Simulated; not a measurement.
Here is a crystal structure:

```
CELL_PARAMETERS angstrom
2.54111 0.00000 0.00000
0.00000 7.14911 0.00000
0.00000 0.00000 4.67395
ATOMIC_POSITIONS crystal
B 0.00000 0.00000 0.00697
N 0.50000 0.00000 0.15973
B 0.00000 0.50000 0.50697
N 0.50000 0.50000 0.65973
B 0.50000 0.00000 0.50697
N 0.00000 0.00000 0.65973
B 0.50000 0.50000 0.00697
N 0.00000 0.50000 0.15973
```

Characterise the structure given above.

Its composition is BN. The structure has Fmm2 (No. 42) symmetry and a face-centred orthorhombic lattice. Atoms per cell: 8 (4 B, 4 N). The polyhedra are BN3 triangles; they share corners. Each B is bonded to three N in a distorted trigonal planar arrangement at 1.46 to 1.62 Å. N sits among three B in a distorted trigonal planar arrangement at 1.46 to 1.62 Å. The contacts within bonding distance build BN layers parallel to (010).

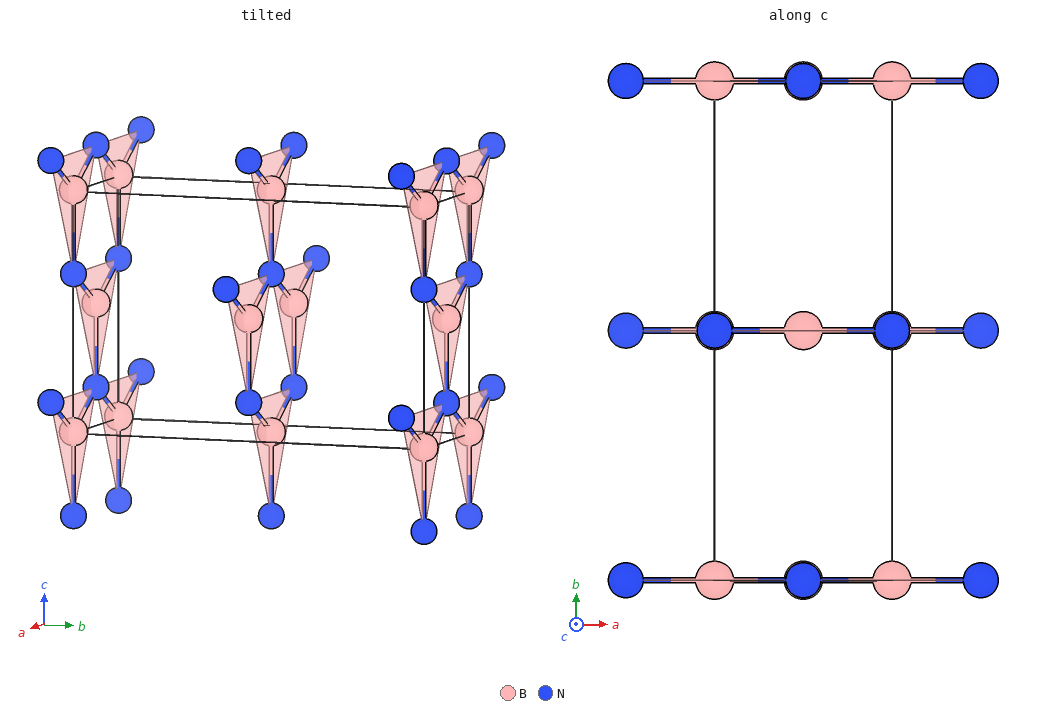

Figure: polyhedral view slightly off an axis and along the c axis. The wireframe shows the conventional unit cell. Some neighbours outside the box are added.

Its origin is a structure listed in the Materials Project. The cell was then strained or its atoms displaced on purpose. It was run through an electronic-structure code as a DFT input.

At this level of theory the cell isn't at rest (stretched, at -19 GPa and forces up to 1.6 eV/Å), so its distances can differ from those at equilibrium, the more so the softer the solid.

Time and hardware: the PBE single point behind this (2 atoms in its input) took 7 s of wall time on one thread (processor not recorded). The program was a development build.
